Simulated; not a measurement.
System: HfO2.

```
CELL_PARAMETERS angstrom
4.99918 0.00000 0.00000
0.00000 4.99918 0.00000
0.00000 0.00000 4.99918
ATOMIC_POSITIONS crystal
Hf 0.00000 0.00000 0.00000
Hf 0.50000 0.50000 0.00000
Hf 0.50000 0.00000 0.50000
Hf 0.00000 0.50000 0.50000
O 0.25000 0.25000 0.25000
O 0.75000 0.75000 0.25000
O 0.75000 0.25000 0.75000
O 0.25000 0.75000 0.75000
O 0.75000 0.25000 0.25000
O 0.25000 0.75000 0.25000
O 0.25000 0.25000 0.75000
O 0.75000 0.75000 0.75000
```

Space group Fm-3m; started from the measured structure prototype, which need not be the ambient phase; changed on purpose from its base cell (hydrostatic strain -1.2%); computed pressure about 16 GPa in this cell.

The calculation used DFT, PBE, plane waves, PAW.

What can the converged valence pseudo-density and electron localisation function tell about the bonding?

Hf–O (2.16 Å): ρ at the midpoint is about 0.62 e/Å³; the ELF peaks at about 0.85 in the valence shell of O, 0.6 Å from its nucleus, and drops to about 0.15 between the two atoms (no localised pair shows between them).

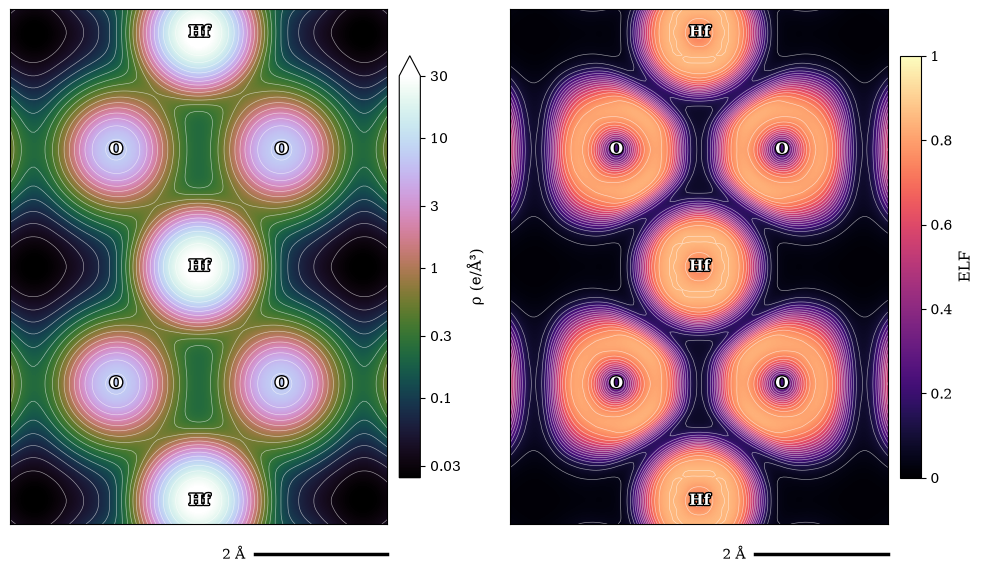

Computed valence pseudo-density and electron localisation function on the (110) plane of the conventional cell, in this order. 

In a PAW calculation such maps are meaningful between the atoms, not at the nuclei.

Timing: the PBE single point behind this (3 atoms in its input) took 0.93 s of wall time on 4 threads of Arm Neoverse V1, with a peak memory of 0.31 GiB. Command: `dft run input.yaml --threads 4 --pin off --max-ram 4608MiB --backend cpu --events-out ev --progress --plain --runs-dir out`. The host was shared, and the program was a development build.
